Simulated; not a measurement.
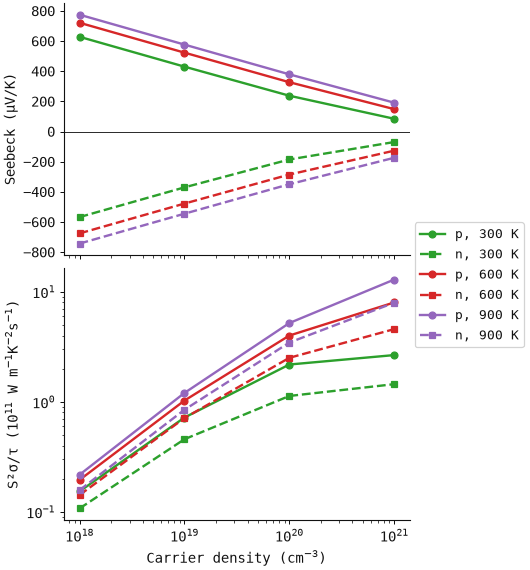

Seebeck coefficient and power factor over the relaxation time against doping (rigid bands, constant relaxation time).

System: HfO2, space group Fm-3m, 3 atoms in the cell.

Computed with an electronic-structure code: DFT PBEsol, scalar-relativistic, plane waves, PAW, no spin polarisation, 8×8×8 k mesh, 420 eV cutoff.

> What are the Seebeck coefficients at 300 K and 10¹⁹ cm⁻³, and what do they say about the bands?

At 300 K and 10¹⁹ cm⁻³ the Seebeck coefficient is 430 μV/K for holes and −371 μV/K for electrons; the larger size for holes shows the larger density-of-states mass of the valence band.

> Which case has the largest power factor over τ?

The largest power factor over τ is for p type at 10²¹ cm⁻³ and 900 K, about 13 × 10¹¹ W m⁻¹ K⁻² s⁻¹.

> How does the Seebeck coefficient move with doping and temperature?

At 300 K it goes from 628 to 84 μV/K for holes and from −568 to −70 μV/K for electrons between 10¹⁸ cm⁻³ and 10²¹ cm⁻³, so its size falls as carriers are added. At 10¹⁹ cm⁻³ the hole value goes from 430 to 577 μV/K on heating to 900 K.

The bands are interpolated from a finite k mesh, so the values are approximate.

Time and hardware: a run of the calculation behind this (3 atoms in its input, 2 SCF iterations) took 13 min of wall time on one thread of Arm Neoverse V1, with a peak memory of 1.2 GiB. The host was shared, so the time is rough. The program was a development build.
